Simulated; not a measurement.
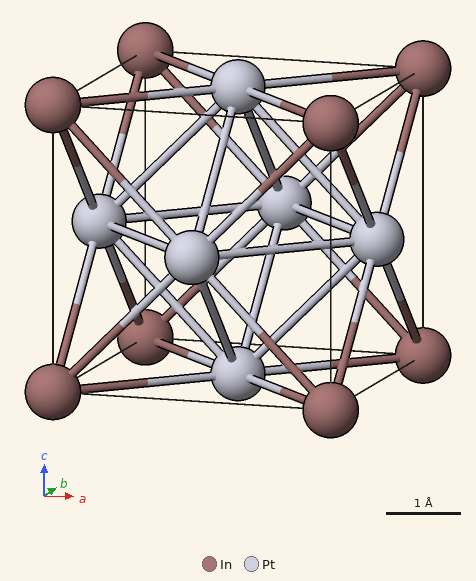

Normal modes of crystalline InPt3, space group Pm-3m (No. 221), at the zone centre. The picture is a ball-and-stick view of the cell of the calculation, seen slightly off an axis.

Level of theory: DFT PBEsol, scalar-relativistic, plane waves, PAW. (plane-wave cutoff 420 eV; k-point mesh 10 × 10 × 10; occupations fermi dirac; smearing width 0.15 eV; no spin polarisation)

The frequencies depend somewhat on the k-mesh and the smearing.

**Give the spectrum at this point.**

The calculation's cell holds 4 atoms, so there are 9 optical modes, in 3 levels. The optical modes span T₂u + 2T₁u. No level is unstable.

```json
{"level": "1", "symmetry": "T₂u", "frequency (cm⁻¹)": "103", "activity": "silent"}
{"level": "2", "symmetry": "T₁u", "frequency (cm⁻¹)": "116", "activity": "infrared-active"}
{"level": "3", "symmetry": "T₁u", "frequency (cm⁻¹)": "186", "activity": "infrared-active"}
```

The crystal is a metal, so free carriers screen the infrared response.

The modes drawn as arrows (one member of each degenerate set):

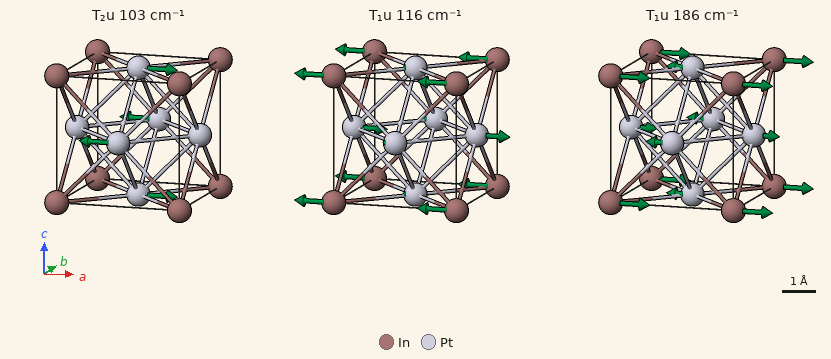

Cost: a run of the PBEsol phonon calculation behind this needed 4.3 min on one thread of Arm Neoverse V1, with a peak memory of 1.8 GiB. The command was `dft run input.yaml --threads 1 --pin off --max-ram 3072MiB --backend cpu --events-out ev --progress --plain --runs-dir out`. The host was shared, so the time is rough. The program was a development build.
